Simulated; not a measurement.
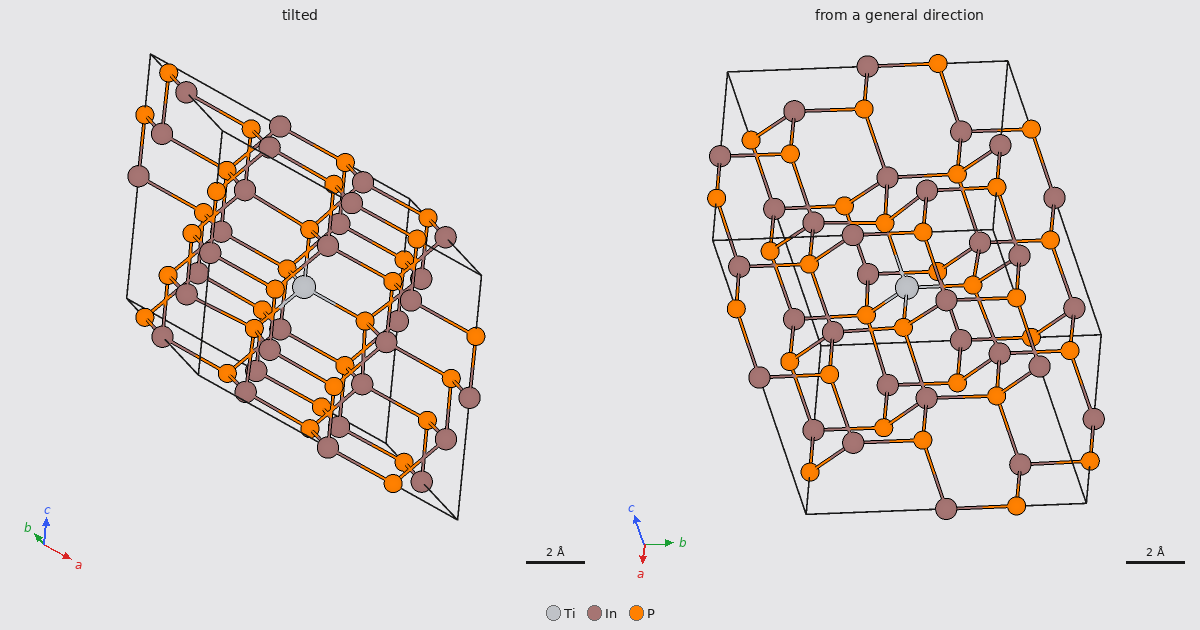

The figure gives a ball-and-stick picture of the atoms, viewed slightly off an axis and from a general direction. One supercell is framed, with atoms on its boundary repeated. The host is InP, in a cell of 32 sites, and the cell carries a charge of +1.

Identify the point defect.

Titanium on an indium site (a substitutional impurity). It is bonded to four P in a tetrahedral arrangement at about 2.4 Å.

Calculation details: DFT PBE, scalar-relativistic, plane waves, PAW; 420 eV cutoff, k-point mesh 2×2×2, Gaussian smearing of 0.02 eV, collinear spins.

Does the defect carry a magnetic moment?

No net moment in this solution.

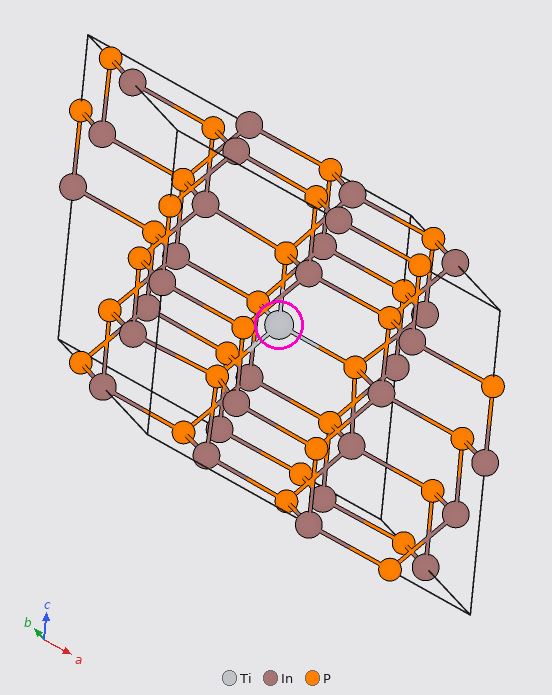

The same cell with a ring at the defect's site.

The atoms were relaxed in the host's cell with DFT PBE, scalar-relativistic, plane waves, PAW.

Cost: the PBE relaxation behind this (32 atoms in its input) took 3.4 min (wall time) on 4 threads of Arm Neoverse V1, with a peak memory of 3.3 GiB. The machine was shared, so the time is rough. The program was a development build.
